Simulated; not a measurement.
A series of calculations on Si2Mo

## 1. Relaxation

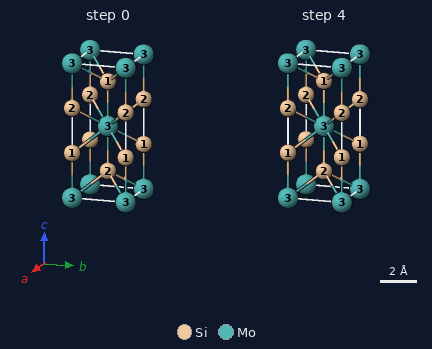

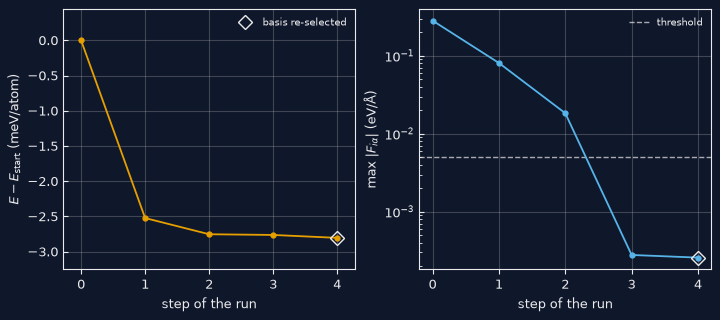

First and last geometry of a relaxation of crystalline Si2Mo (set up in I4/mmm), with the history of the run. The picture is a ball-and-stick view of the conventional cell (2 times the calculation's cell), seen slightly off an axis. Lengths and directions refer to the drawn axes.

Method: DFT PBE, scalar-relativistic, plane waves, PAW. Settings: plane-wave cutoff 420 eV; k-point mesh 18 × 18 × 18; occupations gaussian; smearing width 0.1 eV; no spin polarisation; cell and atoms relaxed; force threshold 0.005 eV/Å; at most 80 steps.

> Did the run converge, and what did it change?

It converged. The largest moves relative to the cell, 0.017 Å, are those of Si1 and Si2. Si2 goes along −c. Mo stays in place. The drawn cell changes as follows: a = b 3.200 → 3.217 Å (+0.5 %), c 7.861 → 7.873 Å (+0.2 %); the volume changes by +1.2 %. Among the contacts that change: Si1–Mo3 2.618 → 2.638 Å. The space group stays I4/mmm (No. 139). After 3 accepted moves (4 points after the start) the energy has fallen by 2.8 meV per atom. The largest force component goes from 0.28 to 0.00026 eV/Å. The pressure goes from 2.23 to 0.01 GPa. The SCF was repeated once at an unchanged geometry on a basis and grid sized afresh for the cell, which shifted the energy by less than 0.05 meV per atom at most.

## 2. Relaxation

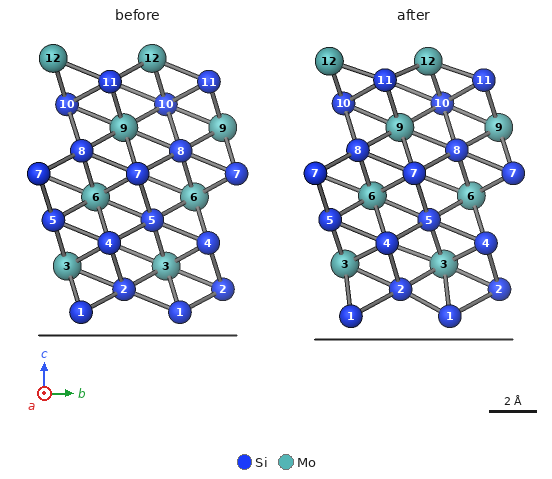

The structure of a slab of composition Si$_{2}$Mo (cut from the I4/mmm phase) before (left) and after (right) a relaxation, at one scale.

A ball-and-stick model of the 2 × 2 repeat of the cell, outlined in the plane, without the vacuum, seen along the a axis.

Case: (1 0 1) slab, atoms relaxed. The slab is the (1 0 1) face of Si2Mo.

Method: DFT PBE, scalar-relativistic, plane waves, PAW.

The input:
```yaml
crystal:
  lattice:
    - [3.2168473656, 0.0, 0.0]
    - [-1.6084236828, 4.252427277, 0.0]
    - [0.0, 0.0, 25.9135778287]
  atoms:
    - { symbol: Si, position: [0.7128411267, 0.4256822533, 0.289423562] }
    - { symbol: Si, position: [0.4302218074, 0.8604436148, 0.3273227982] }
    - { symbol: Mo, position: [0.1430629341, 0.2861258682, 0.3658307884] }
    - { symbol: Si, position: [0.8559040607, 0.7118081215, 0.4043387786] }
    - { symbol: Si, position: [0.5732847415, 0.146569483, 0.4422380147] }
    - { symbol: Mo, position: [0.2861258682, 0.5722517363, 0.4807460049] }
    - { symbol: Si, position: [0.9989669948, 0.9979339897, 0.5192539951] }
    - { symbol: Si, position: [0.7163476756, 0.4326953512, 0.5571532313] }
    - { symbol: Mo, position: [0.4291888023, 0.8583776045, 0.5956612214] }
    - { symbol: Si, position: [0.1420299289, 0.2840598578, 0.6341692116] }
    - { symbol: Si, position: [0.8594106097, 0.7188212193, 0.6720684478] }
    - { symbol: Mo, position: [0.5722517363, 0.1445034727, 0.710576438] }
basis:
  ecutwfc: 420
kpoints:
  mp_grid: { grid: [11, 8, 1] }
hamiltonian:
  xc: pbe
scf:
  occupations: { method: gaussian, width: 0.1 }
output:
  forces: true
  eigenvalues: true
relax:
  adjacent_minimum: "off"
  f_tol: 0.02
  max_steps: 60
efield:
  axis: 3
  dipole_correction: true
  ramp_width: 0.04
```

Launched with:
```bash
dft run input.yaml --threads 1 --pin off --max-ram 2560MiB --backend cpu --events-out ev --progress --plain --runs-dir out
```

Question: What changed between the two?

Answer: Si1 moves most relative to the layer's centre: 0.32 Å at 56° to the normal (−c side). By element the largest moves are Si 0.32 Å, Mo 0.12 Å. The cell doesn't change. Near-neighbour distances that change, for instance: Si1–Si2 2.640 → 2.911 Å, Si1–Si2 (another image) 2.597 → 2.414 Å, Si1–Mo3 2.619 → 2.772 Å, Si10–Mo12 2.619 → 2.500 Å. Bond angles that change, for instance: Si10–Mo12–Si11 104.2° → 110.3°, Si11–Mo12–Si11 119.7° → 125.5°, Si1–Si2–Mo3 60.3° → 65.5°. After 9 accepted moves (10 points after the start) the energy has fallen by 0.260 eV per cell of the calculation. Largest force component: 1.8 eV/Å at the start, 0.014 eV/Å at the end. The line search rejected the trial step at point 7 of the run, counted from 0. Cost: 12 min on 1 thread of Oxide Virtual Turin-like Processor (Zen 5), with other jobs on the host, peak memory 1.1 GiB.

## 3. A change

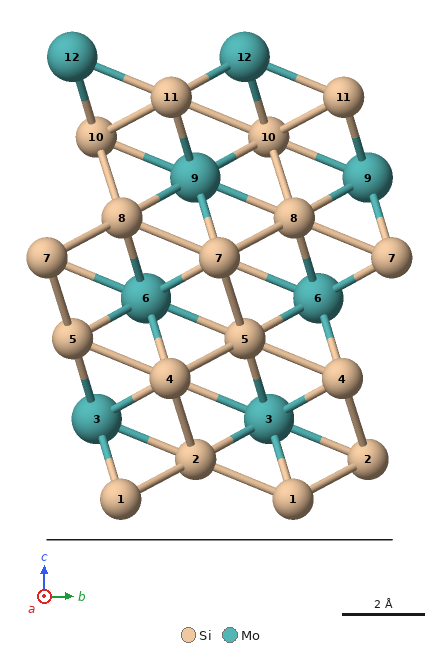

This is a (1 0 1) slab of Si2Mo as cut from the relaxed bulk. Style: ball-and-stick. Shown: the 2 × 2 repeat of the cell, outlined in the plane, without the vacuum, along the a axis.

Computed with an electronic-structure code, DFT PBE, scalar-relativistic, plane waves, PAW. (plane-wave cutoff 420 eV; occupations gaussian; smearing width 0.1 eV; no spin polarisation) The k-mesh is chosen for each cell (11×8×12, 11×8×1).

Change: The atoms of the slab are relaxed at the bulk's in-plane cell.

Question: Predict the response.

Answer: The surface energy (mean of the two faces) falls from 3.31 to 3.16 J/m². The top spacing, between the Mo and Si planes, goes from 1.00 to 0.81 Å (−18.8 %), the bottom one (Si to Si) from 0.98 to 1.16 Å (+17.9 %). The cell doesn't change. The atom that moves furthest relative to the layer's centre is Si1 (0.32 Å at 56° to the normal (−c side)). Largest moves by element: Si 0.32 Å, Mo 0.12 Å. Among the bonded contacts that change: Si–Si 2.640 → 2.603 to 2.913 Å, Si–Si 2.597 → 2.414 to 2.665 Å, Mo–Si 2.619 → 2.500 to 2.772 Å, Mo–Si 2.638 → 2.526 to 2.645 Å.

Drawn alike, the variant:

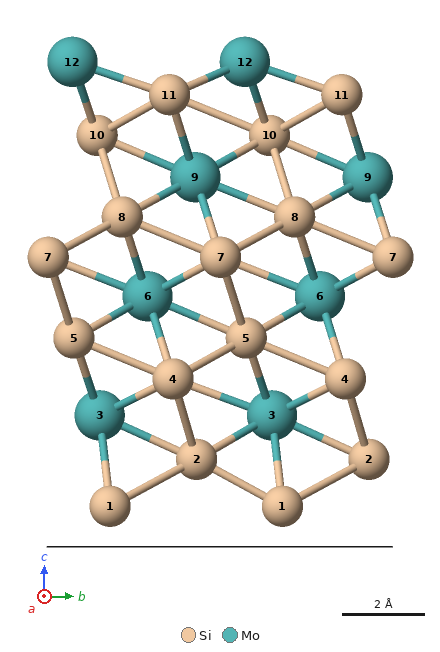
